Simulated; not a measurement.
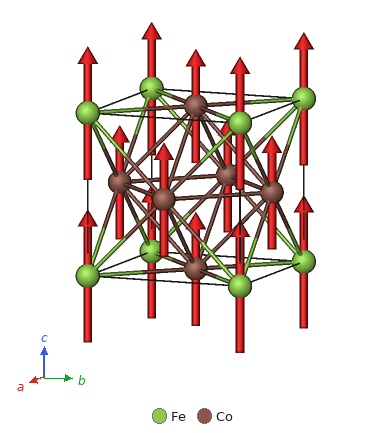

Structure drawing (ball-and-stick), viewed slightly off an axis. The frame is the simulation cell; atoms at its boundary are shown with their periodic copies. Arrows are the site magnetic moments above 0.25 μB; longer means larger, and red and blue are up and down (without spin-orbit coupling the axis itself is arbitrary).

This is the state reached for FeCo$_{3}$. Method: DFT PBE, scalar-relativistic, plane waves, PAW; a basis cut at 420 eV, the zone sampled with 12×12×12 points, Gaussian smearing of 0.1 eV, collinear spins.

**How are the moments ordered?**

Ferromagnetic (within this cell). Site moments: 1 Fe +2.7 μB and 3 Co +1.7 μB. The net spin moment of the whole cell is 7.7 μB, including what lies between the atoms and on sites without an arrow.

It goes back to a structure listed in the Materials Project. The cell was then strained or its atoms displaced on purpose. It was run through an electronic-structure code as a DFT input.

At this level of theory the cell isn't at rest (stretched, at -10 GPa), so its distances can differ from those at equilibrium, the more so the softer the solid, and its magnetic state may change on relaxation.

Run time: the PBE single point behind this (4 atoms in its input) took 39 s on one thread of Intel Xeon Platinum 8259CL (Skylake/Cascade Lake), with a peak memory of 0.67 GiB. The command was `dft run input.yaml --threads 1 --pin off --max-ram 2560MiB --backend cpu --events-out ev --progress --plain --runs-dir out`. The host was shared, and the program was a development build.
